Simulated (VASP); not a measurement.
```
CELL_PARAMETERS angstrom
4.18936 0.00000 0.00000
0.00000 4.18936 0.00000
0.00000 0.00000 4.18936
ATOMIC_POSITIONS crystal
Ba 0.00000 0.00000 0.00000
Zr 0.50000 0.50000 0.50000
O 0.50000 0.00000 0.50000
O 0.50000 0.50000 0.00000
O 0.00000 0.50000 0.50000
```

Space group Pm-3m; a cell that goes back to a database of computed crystals (as listed there, or changed since), not necessarily the ambient phase.

Level of theory: Kohn-Sham DFT of a periodic cell, PBEsol, VASP PAW PBE potentials, recommended in VASP.

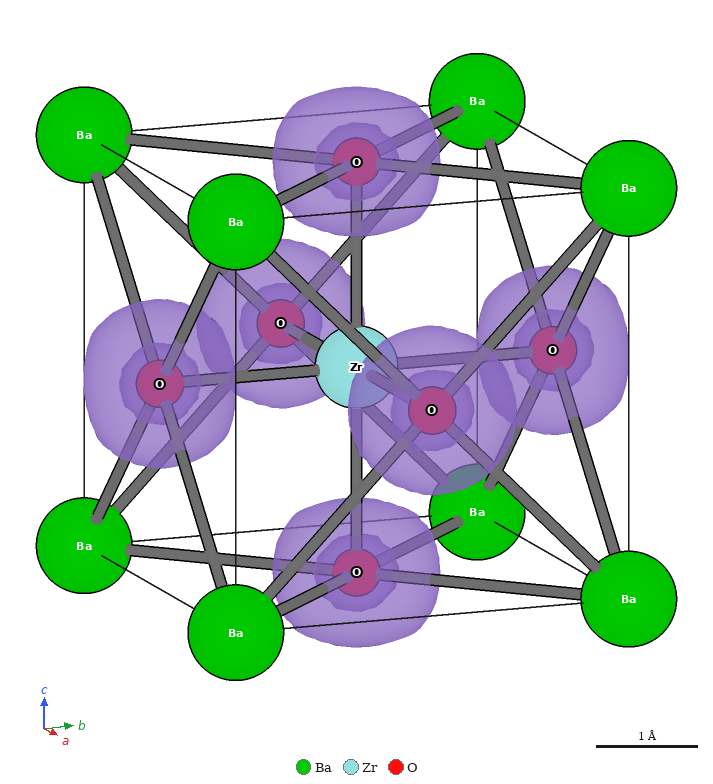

BaZrO$_{3}$. Isosurface of the electron localisation function at 0.75 (purple), seen slightly off an axis. Only the valence region is drawn (cores and ρ < 0.01 e/Å³ removed). Sticks mark near contacts.

In a PAW calculation such maps are meaningful between the atoms, not at the nuclei.

> Where are the electrons localised?

The ELF exceeds this value in three regions wrapped around O (the valence shell of each), counted in one cell of 5 atoms. Any copies at cell faces, edges or corners count once. Profiles from the grid: Zr–O (2.09 Å): the ELF peaks at about 0.85 in the valence shell of O, 0.6 Å from its nucleus, and drops to about 0.20 between the two atoms; no shared electron pair shows on this line. Ba–O (2.96 Å): the ELF is about 0.10 at the midpoint: an ionic contact with no shared pair.

The PBEsol single point behind this (5 atoms in its input) needed 43 s (wall time) on one MPI rank of AMD EPYC 9R14 (Zen 4). The command was `mpirun -np 1 vasp_std > vasp.out`. The host was shared, so the time is rough.
